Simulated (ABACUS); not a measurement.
# NbB2 (P6/mmm) in ABACUS: reference runs

How does NbB2 come out in PBE? The cell is run as given and disturbed.

Everything below comes from runs of ABACUS 3.10.1. Logs are shortened: lines on timing, memory, paths and dates and some standing lists are left out, and cuts for length are marked.

## 1. The structure

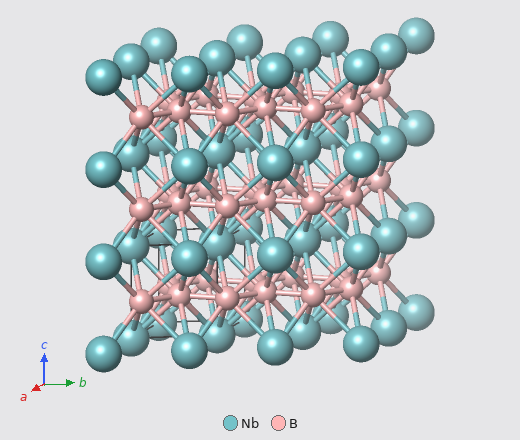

The structure, seen slightly off an axis (niobium teal, boron pink).

## 2. Single point, PBE

INPUT

```
INPUT_PARAMETERS
suffix              NbB2
calculation         scf
basis_type          pw
pseudo_dir          ./
symmetry            1
dft_functional      pbe
ecutwfc             82
pseudo_rcut         10
nspin               1
nbands              14
ks_solver           dav
smearing_method     fd
smearing_sigma      0.00367493
scf_thr             1e-08
scf_nmax            100
mixing_type         broyden
mixing_beta         0.7
cal_force           1
cal_stress          1
out_chg             1
out_pot             2
out_elf             1
```

STRU

```
ATOMIC_SPECIES
Nb 92.9064 Nb.upf
B 10.8100 B.upf

LATTICE_CONSTANT
1.8897261246

LATTICE_VECTORS
3.0860000000 0.0000000000 0.0000000000
-1.5430000000 2.6725543961 0.0000000000
0.0000000000 0.0000000000 3.3060000000

ATOMIC_POSITIONS
Direct

Nb
0.0
1
0.0000000000 0.0000000000 0.0000000000 1 1 1

B
0.0
2
0.6666666667 0.3333333333 0.5000000000 1 1 1
0.3333333333 0.6666666667 0.5000000000 1 1 1
```

KPT

```
K_POINTS
0
Gamma
10 10 8 0 0 0
```

Potentials or basis: PseudoDojo NC SR 0.4.1 PBE standard, plane waves.

Launch:

```bash
$ OMP_NUM_THREADS=1 mpirun -np 4 abacus > log
```

running log:

```text
ABACUS v3.10.1

               Atomic-orbital Based Ab-initio Computation at UStc

 ------------------------------------------------------------------------------------

 READING GENERAL INFORMATION
                           global_out_dir = OUT.NbB2/
                           global_in_card = INPUT
                               pseudo_dir = ./
                              orbital_dir =
                                    DSIZE = 4
                                    GSIZE = 1

 READING UNITCELL INFORMATION
                                    ntype = 2
                  lattice constant (Bohr) = 1.88973
              lattice constant (Angstrom) = 1

 READING ATOM TYPE 1
                               atom label = Nb
                      L=0, number of zeta = 1
                      L=1, number of zeta = 1
                      L=2, number of zeta = 1
             number of atom for this type = 1

 READING ATOM TYPE 2
                               atom label = B
                      L=0, number of zeta = 1
                      L=1, number of zeta = 1
                      L=2, number of zeta = 1
             number of atom for this type = 2

                        TOTAL ATOM NUMBER = 3
DIRECT COORDINATES
    atom                   x                   y                   z     mag                  vx                  vy                  vz
taud_Nb1            0.0000000000        0.0000000000        0.0000000000  0.0000        0.0000000000        0.0000000000        0.0000000000
taud_B1            0.6666666667        0.3333333333        0.5000000000  0.0000        0.0000000000        0.0000000000        0.0000000000
taud_B2            0.3333333333        0.6666666667        0.5000000000  0.0000        0.0000000000        0.0000000000        0.0000000000

                          Volume (Bohr^3) = 184.002
                             Volume (A^3) = 27.2662

 Lattice vectors: (Cartesian coordinate: in unit of a_0)
               +3.086                  +0                  +0
               -1.543            +2.67255                  +0
                   +0                  +0              +3.306
 Reciprocal vectors: (Cartesian coordinate: in unit of 2 pi/a_0)
            +0.324044           +0.187087                  -0
                   -0           +0.374174                  -0
                   +0                  -0            +0.30248
 The esolver type has been set to : ksdft_pw

                PAO radial cut off (Bohr) = 10

 Read in pseudopotential file is Nb.upf
                     pseudopotential type = NC
          exchange-correlation functional = PBE
                 nonlocal core correction = 1
                        valence electrons = 13
                                     lmax = 2
                           number of zeta = 4
                     number of projectors = 6
                           L of projector = 0
[... 5 lines left out ...]
                PAO radial cut off (Bohr) = 10

 Read in pseudopotential file is B.upf
                     pseudopotential type = NC
          exchange-correlation functional = PBE
                 nonlocal core correction = 1
                        valence electrons = 3
                                     lmax = 1
                           number of zeta = 2
                     number of projectors = 4
                           L of projector = 0
                           L of projector = 0
                           L of projector = 1
                           L of projector = 1
     initial pseudo atomic orbital number = 18

 SETUP THE ELECTRONS NUMBER
            electron number of element Nb = 13
      total electron number of element Nb = 13
             electron number of element B = 3
       total electron number of element B = 6
            AUTOSET number of electrons:  = 19
                           occupied bands = 10
                                   NBANDS = 14
                                   NLOCAL = 27

%%%%%%%%%%%%%%%%%%%%%%%%%%%%%%%%%%%%%%%%%%%%%%%%%%%%%%%%%%%%%%%%%%%%%%%%%%%%%%%%%%%%%%%%%%%%%%%%%%%%%%%%%%
 Warning: the number of valence electrons in pseudopotential > 5 for Nb: [Kr] 4d4 5s1
 Pseudopotentials with additional electrons can yield (more) accurate outcomes, but may be less efficient.
 If you're confident that your chosen pseudopotential is appropriate, you can safely ignore this warning.
%%%%%%%%%%%%%%%%%%%%%%%%%%%%%%%%%%%%%%%%%%%%%%%%%%%%%%%%%%%%%%%%%%%%%%%%%%%%%%%%%%%%%%%%%%%%%%%%%%%%%%%%%%

 SETUP THE PLANE WAVE BASIS
 energy cutoff for charge/potential (unit:Ry) = 328
            fft grid for charge/potential = [ 36, 36, 40 ]
                        fft grid division = [ 1, 1, 1 ]
        big fft grid for charge/potential = [ 36, 36, 40 ]
                                     nbxx = 12960
                                     nrxx = 12960

 SETUP PLANE WAVES FOR CHARGE/POTENTIAL
                    number of plane waves = 18409
                         number of sticks = 769

 PARALLEL PW FOR CHARGE/POTENTIAL
     PROC   COLUMNS(POT)             PW
        1            192           4602
        2            193           4603
        3            193           4603
        4            191           4601
 --------------- sum -------------------
        4            769          18409
[... 80 lines left out ...]
       5 -0.40000000  0.40000000  0.00000000  0.0075       4
       6  0.50000000  0.50000000  0.00000000  0.0037       5
[... 22 lines left out ...]
      29  0.00000000  0.00000000  0.25000000  0.0025     200
      30 -0.10000000  0.10000000  0.25000000  0.0150     201
[... 40 further k points ...]

                               nkstot now = 70
[... K-POINTS DIRECT COORDINATES: 70 rows ...]

           k-point number in this process = 70
       minimum distributed K point number = 70
[... stars of the k points ...]

[... K-POINTS CARTESIAN COORDINATES: 70 rows ...]

[... K-POINTS DIRECT COORDINATES: 70 rows ...]

 SETUP PLANE WAVES FOR WAVE FUNCTIONS
     energy cutoff for wavefunc (unit:Ry) = 82
              fft grid for wave functions = [ 36, 36, 40 ]
                    number of plane waves = 3357
                         number of sticks = 253

 PARALLEL PW FOR WAVE FUNCTIONS
     PROC   COLUMNS(POT)             PW
        1             63            839
        2             63            839
        3             63            839
        4             64            840
 --------------- sum -------------------
        4            253           3357

 SETUP NONLOCAL PSEUDOPOTENTIALS IN PLANE WAVE BASIS
 Nb non-local projectors:
 projector 1 L=0
 projector 2 L=0
 projector 3 L=1
 projector 4 L=1
 projector 5 L=2
 projector 6 L=2
 B non-local projectors:
 projector 1 L=0
 projector 2 L=0
 projector 3 L=1
 projector 4 L=1
      TOTAL NUMBER OF NONLOCAL PROJECTORS = 34

 Init Non-Local PseudoPotential table :
 Init Non-Local-Pseudopotential done.

                                     npwx = 578

 Make real space PAO into reciprocal space.
       max mesh points in Pseudopotential = 1001
     dq(describe PAO in reciprocal space) = 0.01
                                    max q = 1091

 number of pseudo atomic orbitals for Nb is 4
WARNING: norm of atomic wavefunction # 3 of atomic type Nb is 0.999884, renormalized
WARNING: norm of atomic wavefunction # 4 of atomic type Nb is 0.999302, renormalized

 number of pseudo atomic orbitals for B is 2
WARNING: norm of atomic wavefunction # 2 of atomic type B is 0.999877, renormalized

 -------------------------------------------
 SELF-CONSISTENT
 -------------------------------------------
                                 init_chg = atomic

 PW ALGORITHM --------------- ION=   1  ELEC=   1--------------------------------

 Density error is 0.854615446601
                          Error Threshold = 0.01
----------------------------------------------------------
     Energy           Rydberg                 eV
----------------------------------------------------------
 E_KohnSham     -136.1329539254      -1852.1838589572
 E_Harris       -141.2993588267      -1922.4764037899
 E_Fermi        1.4394787301         19.5851128792
----------------------------------------------------------
[... 63 lines left out ...]
 Density error is 4.29275073627e-09
                          Error Threshold = 2.89323393256e-09
----------------------------------------------------------
     Energy           Rydberg                 eV
----------------------------------------------------------
 E_KohnSham     -136.4949852105      -1857.1095472884
 E_KS(sigma->0) -136.4946227391      -1857.1046156124
 E_Harris       -136.4946497627      -1857.1049832866
 E_band         -0.8789804838        -11.9591430099
 E_one_elec     -6.2191463535        -84.6158271029
 E_Hartree      15.6143080712        212.4435600959
 E_xc           -31.2751938591       -425.5208425380
 E_Ewald        -114.6142281264      -1559.4065743915
 E_entropy(-TS) -0.0007249427        -0.0098633519
 E_descf        0.0000000000         0.0000000000
 E_exx          0.0000000000         0.0000000000
 E_Fermi        1.3856091391         18.8521794928
----------------------------------------------------------

 charge density convergence is achieved
 final etot is -1857.1095473 eV
 EFERMI = 18.852179493 eV
The vacuum level is 12.218887086 eV

 STATE ENERGY(eV) AND OCCUPATIONS    NSPIN == 1
 1/70 kpoint (Cartesian) = 0.0000 0.0000 0.0000 (566 pws)
       1       -36.8766     0.00250000
       2       -13.0787     0.00250000
       3       -12.6067     0.00250000
       4       -12.6067     0.00250000
       5        4.49994     0.00250000
       6        14.5243     0.00250000
       7        14.5243     0.00250000
       8        14.5490     0.00250000
       9        15.6858     0.00250000
      10        20.1599    1.09385e-14
      11        20.1599    1.09385e-14
      12        22.0313    6.09050e-31
      13        22.0313    6.09050e-31
      14        23.2435    1.79965e-41
[... 66 lines left out ...]
       1       -36.7821     0.00750000
       2       -13.3834     0.00750000
       3       -12.9429     0.00750000
       4       -12.7869     0.00750000
       5        8.27389     0.00750000
       6        9.02602     0.00750000
       7        13.5953     0.00750000
       8        14.3771     0.00750000
       9        14.5972     0.00750000
      10        19.2185    4.93272e-06
      11        20.6185    3.41298e-18
      12        21.5027    7.13145e-26
      13        22.1033    4.32457e-31
      14        24.9614    6.46896e-56

[... levels at 64 further k points ...]

------------------------------------------------------------------------------------------
 TOTAL-FORCE (eV/Angstrom)
------------------------------------------------------------------------------------------
                       Nb1         0.0000000000         0.0000000000         0.0000000000
                        B1         0.0000000000         0.0000000000         0.0000000000
                        B2         0.0000000000         0.0000000000         0.0000000000
------------------------------------------------------------------------------------------

----------------------------------------------------------------
 TOTAL-STRESS (KBAR)
----------------------------------------------------------------
        66.1062581816         0.0000000000         0.0000000000
         0.0000000000        66.1062581805         0.0000000000
         0.0000000000         0.0000000000        60.8003376909
----------------------------------------------------------------
 TOTAL-PRESSURE: 64.337618 KBAR

 --------------------------------------------
 !FINAL_ETOT_IS -1857.1095472883555431 eV
 --------------------------------------------
```

Wall time 10 s (4 MPI ranks of Intel Xeon Platinum 8375C at 2.90GHz (Ice Lake), shared host); peak memory 0.24 GiB.

Results:

```
Free energy            : -1857.1095 eV
Pressure               : 6.4 GPa
Band gap on the k mesh : none (metal or under the smearing width)
```

Stress tensor (GPa, compression positive):
```
6.61 0.00 0.00
0.00 6.61 0.00
0.00 0.00 6.08
```

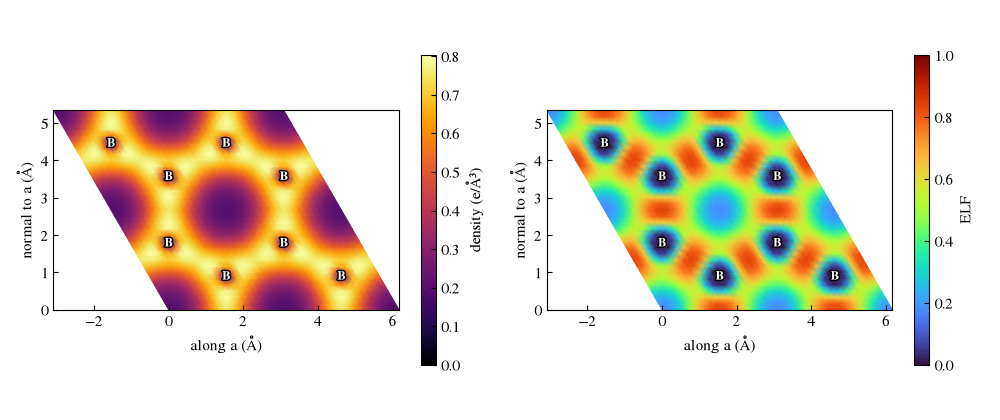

Density (left) and ELF (right) in the ab plane at z = 0.500 (fractional), which holds B. Only atoms in the plane are labelled. Both are smooth pseudo-fields of the valence electrons: close to the nuclei they are not physical.

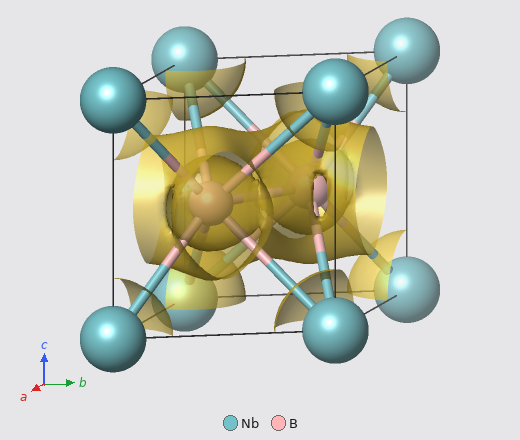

Surface of ELF = 0.57, just under the lower of the main maxima, in one cell; it is cut at the cell's faces.

The highest ELF values outside the cores: 0.84 on the B–B line, 0.9 Å from B; 0.63 beside B, off the lines to its neighbours, 0.9 Å from B.

Caveat: there are fewer bands than atomic start orbitals, so a level may be missed at k points of high symmetry.

## 3. Single point, PBE (atoms moved at random, drawn with an rms of 0.05 Å)

Changes to INPUT since step 2:

```diff
@@ -20,4 +20,2 @@
 cal_stress          1
-out_chg             1
-out_pot             2
-out_elf             1
+kpar                4
```

STRU

```
ATOMIC_SPECIES
Nb 92.9064 Nb.upf
B 10.8100 B.upf

LATTICE_CONSTANT
1.8897261246

LATTICE_VECTORS
3.0860000000 0.0000000000 0.0000000000
-1.5430000000 2.6725543961 0.0000000000
0.0000000000 0.0000000000 3.3060000000

ATOMIC_POSITIONS
Direct

Nb
0.0
1
-0.0018930000 -0.0058310000 0.0104350000 1 1 1

B
0.0
2
0.6603580000 0.3300920000 0.4948110000 1 1 1
0.3403960000 0.6555260000 0.5180550000 1 1 1
```

KPT is that of step 2.

Potentials or basis: PseudoDojo NC SR 0.4.1 PBE standard, plane waves.

Launch:

```bash
$ OMP_NUM_THREADS=1 mpirun -np 4 abacus > log
```

Wall time 42 s (4 MPI ranks of Intel Xeon Platinum 8375C at 2.90GHz (Ice Lake), shared host); peak memory 0.52 GiB.

The run converged, but a check on its numbers failed (symmetry, net force, bounds or a known fault of this set-up), so they aren't taken as properties of the crystal.

Caveat: a filled level was missed at some k points.
